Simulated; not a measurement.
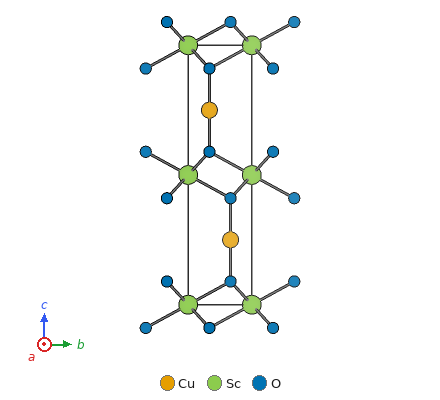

ScCuO2 (P6_3/mmc, No. 194): coordinates from a relaxation with DFT, PAW plane waves, r2scan.

```
Cu Sc O
1.0
     3.21617    0.00000    0.00000
    -1.60809    2.78529    0.00000
     0.00000    0.00000   11.35138
Cu Sc O
2 2 4
Direct
  0.33333 0.66667 0.25000
  0.66667 0.33333 0.75000
  0.00000 0.00000 0.00000
  0.00000 0.00000 0.50000
  0.33333 0.66667 0.08955
  0.66667 0.33333 0.58955
  0.33333 0.66667 0.41045
  0.66667 0.33333 0.91045
```

What will a Z-contrast image along [100] show? Simulated incoherent Z contrast: every atom adds Z^1.7 spread by a probe of 0.63 Å full width; channelling and multiple scattering are left out. Shot noise was added.

Answer. The columns repeat on a rectangular net of 2.79 × 11.35 Å (plane group p2mg). The brightest columns hold 1 Cu per repeat; in falling brightness follow 1 Sc (about 60 %), 1 O (about 10 %). Brightness is counted from the darkest point of the image. The closest visible columns (O and Sc) are 1.38 Å apart in projection. Along the beam the structure repeats every 3.22 Å.

| column | atoms along the beam per repeat | peak brightness |
| --- | --- | --- |
| Cu | 1 Cu | 100 % |
| Sc | 1 Sc | 60 % |
| O | 1 O | 10 % |

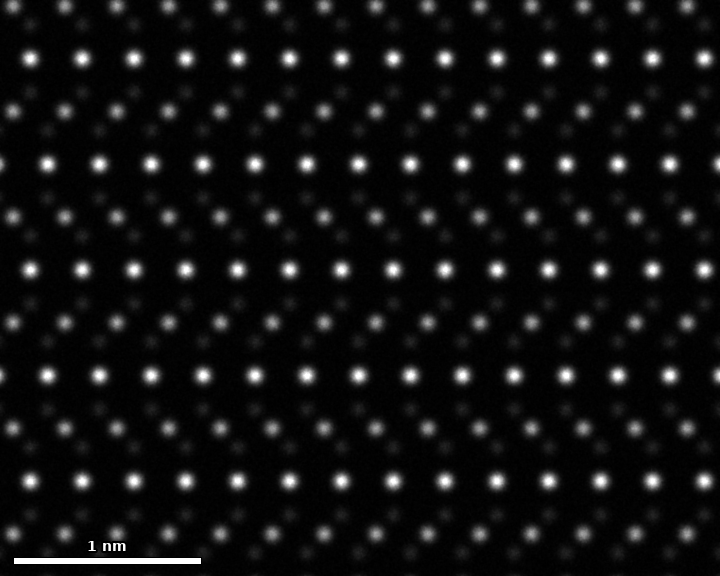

The simulated image.

The run behind this (8 atoms in its input) took 5.5 min on 2 threads (processor not recorded). The command was `dft run input.yaml --threads 2 --pin off --max-ram 4096MiB --backend cpu --events-out ev --progress --plain --runs-dir out`. The program was a development build.
